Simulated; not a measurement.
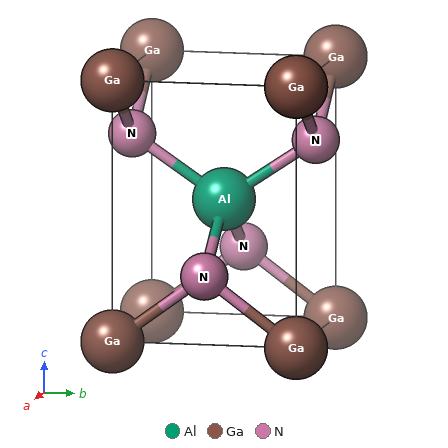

System: AlGaN₂, space group P-4m2 (No. 115). The picture shows the cell.

Starting cell:
```yaml
crystal:
  lattice:
    - [3.13853, 0.00000, 0.00000]
    - [0.00000, 3.13853, 0.00000]
    - [0.00000, 0.00000, 4.42236]
  atoms:
    - { symbol: Al, position: [0.50000, 0.50000, 0.50000] }
    - { symbol: Ga, position: [0.00000, 0.00000, 0.00000] }
    - { symbol: N, position: [0.50000, 0.00000, 0.73908] }
    - { symbol: N, position: [0.00000, 0.50000, 0.26092] }
```

How it was computed, with an electronic-structure code: one atom of a crystal moved over a plane, all else fixed, by plane-wave density functional theory with PAW datasets, free energies less that of the undisturbed cell. Level: r2SCAN, no spin polarisation.

wave cutoff 500 eV; k mesh 8×8×6; occupations Gaussian; smearing width 0.05 eV; k shift (0, 0, 0) (mesh steps); start relaxed; moved atom 3; direction 1 (0, 1, 0) (Cartesian unit vector); direction 2 (0, 0, 1) (Cartesian unit vector).

Describe the result: the map of the energy change over displacement d2 and displacement d1. The grid: displacement d2 −0.2, −0.1, 0, 0.1, 0.2 Å; displacement d1 −0.2, −0.1, 0, 0.1, 0.2 Å.

At the origin the energy is lower than all eight neighbouring grid points, so a minimum lies at or close to the given structure. The energy change is least, 0.00 eV/cell, at displacement d2 of 0 Å and displacement d1 of 0 Å, and largest, 1.06 eV/cell, at displacement d2 of −0.2 Å and displacement d1 of −0.2 Å (and at equivalent points).

Energy change (eV/cell); rows displacement d1 (Å), columns displacement d2 (Å):
|  | −0.2 | −0.1 | 0 | 0.1 | 0.2 |
| --- | --- | --- | --- | --- | --- |
| −0.2 | 1.06 | 0.60 | 0.36 | 0.34 | 0.55 |
| −0.1 | 0.55 | 0.22 | 0.09 | 0.16 | 0.43 |
| 0 | 0.39 | 0.10 | 0.00 | 0.10 | 0.40 |
| 0.1 | 0.55 | 0.22 | 0.09 | 0.16 | 0.43 |
| 0.2 | 1.06 | 0.60 | 0.36 | 0.34 | 0.55 |

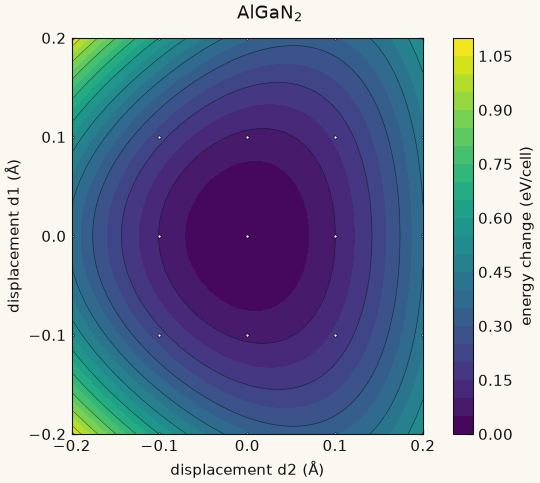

Run times: 15 of the runs behind this (r2SCAN single point; inputs of 4 atoms) needed 8.6 to 25 s of wall time each (median 10 s), on 1 to 2 threads of Intel Xeon Platinum 8259CL (Skylake/Cascade Lake) or Intel Xeon at 2.5 GHz (Skylake/Cascade Lake). Launch command of the longest: `dft run input.yaml --threads 1 --pin off --max-ram 2560MiB --backend cpu --events-out ev --progress --plain --runs-dir out`. The hosts were shared with other jobs. The program was a development build.
